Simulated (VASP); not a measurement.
The VASP input:

INCAR:
```
PREC     = Accurate       # precision mode
ENCUT    = 520            # plane-wave cutoff, eV
EDIFF    = 1E-6           # SCF threshold, eV
ISMEAR   = -1             # smearing method
SIGMA    = 0.05           # smearing width, eV
LREAL    = False          # projectors in reciprocal space
LASPH    = True           # aspherical terms in the spheres
NELM     = 60             # most SCF steps
ALGO     = Fast           # electronic algorithm
ISIF     = 2              # what is computed and relaxed
LWAVE    = False          # write WAVECAR
LCHARG   = False          # write CHGCAR
LMAXMIX  = 4              # l up to which the mixer works
GGA      = AM             # functional
NBANDS   = 31             # bands
```

KPOINTS:
```
regular mesh
0
Gamma
  6 6 8
```

POSCAR:
```
HfO2
1.0
    4.8135329900      0.0000000000      0.0000000000
    0.0000000000      4.8135329900      0.0000000000
    0.0000000000      0.0000000000      3.2054154100
Hf O
2 4
Direct
    0.5000000000      0.5000000000      0.5000000000
    0.0000000000      0.0000000000      0.0000000000
    0.8050448800      0.1949551200      0.5000000000
    0.6949551200      0.6949551200      0.0000000000
    0.3050448800      0.3050448800      0.0000000000
    0.1949551200      0.8050448800      0.5000000000
```

KPOINTS_OPT:
```
path GXMGZRAZ,XR,MA
20
line-mode
reciprocal
 0.0000000000  0.0000000000  0.0000000000  G
 0.0000000000  0.5000000000  0.0000000000  X

 0.0000000000  0.5000000000  0.0000000000  X
 0.5000000000  0.5000000000  0.0000000000  M

 0.5000000000  0.5000000000  0.0000000000  M
 0.0000000000  0.0000000000  0.0000000000  G

 0.0000000000  0.0000000000  0.0000000000  G
 0.0000000000  0.0000000000  0.5000000000  Z

 0.0000000000  0.0000000000  0.5000000000  Z
 0.0000000000  0.5000000000  0.5000000000  R

 0.0000000000  0.5000000000  0.5000000000  R
 0.5000000000  0.5000000000  0.5000000000  A

 0.5000000000  0.5000000000  0.5000000000  A
 0.0000000000  0.0000000000  0.5000000000  Z

 0.0000000000  0.5000000000  0.0000000000  X
 0.0000000000  0.5000000000  0.5000000000  R

 0.5000000000  0.5000000000  0.0000000000  M
 0.5000000000  0.5000000000  0.5000000000  A
```

System: rutile-type HfO$_{2}$, space group P4_2/mnm, 6 atoms in the cell.

Computed with VASP 6.6.1: AM05, VASP PAW PBE potentials, release 64 (Hf_pv, O), no spin polarisation, no spin-orbit coupling, 6×6×8 k mesh, 520 eV cutoff, Fermi-Dirac smearing of 0.05 eV.

What will the band structure and density of states look like? The path is Γ–X–M–Γ–Z–R–A–Z|X–R|M–A.

The material is gapped. The gap along this path is 3.91 eV and direct: both edges lie at Γ. The top valence level at Γ is a single band, not degenerate (spin aside). The top valence band spans 1.3 eV and the lowest conduction band 1.7 eV. The direct gaps are 4.99 eV at M, 3.91 eV at Γ and 5.27 eV at X.

The PAW data sets were made with another functional. Spin-orbit coupling is left out, which matters for Hf. LDA, GGA and most meta-GGA functionals understate gaps. The usual form of HfO2 is monoclinic.

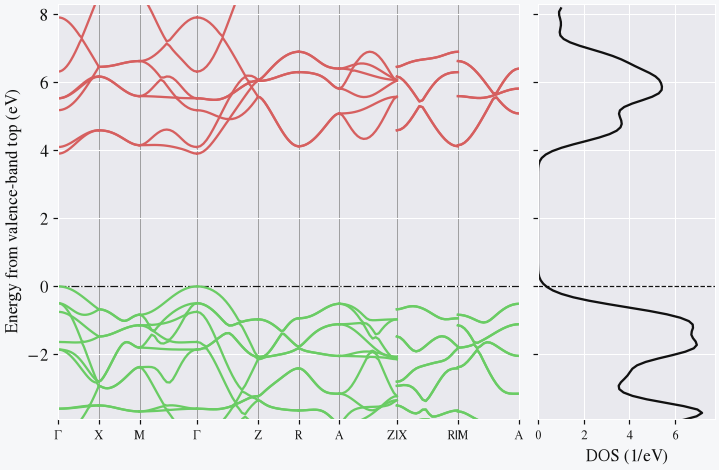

Band structure and density of states. Energies are counted from the top of the valence band. The DOS curve is built from the levels of the k mesh with Gaussians 0.55 eV wide, which also blur the band edges; ripples of that width can come from the mesh.

The AM05 band structure behind this (6 atoms in its input) needed 1.7 min of wall time on one MPI rank of Intel Xeon 6975P-C (Granite Rapids). The command was `mpirun -np 1 vasp_std > vasp.out`. The host was shared with other jobs.
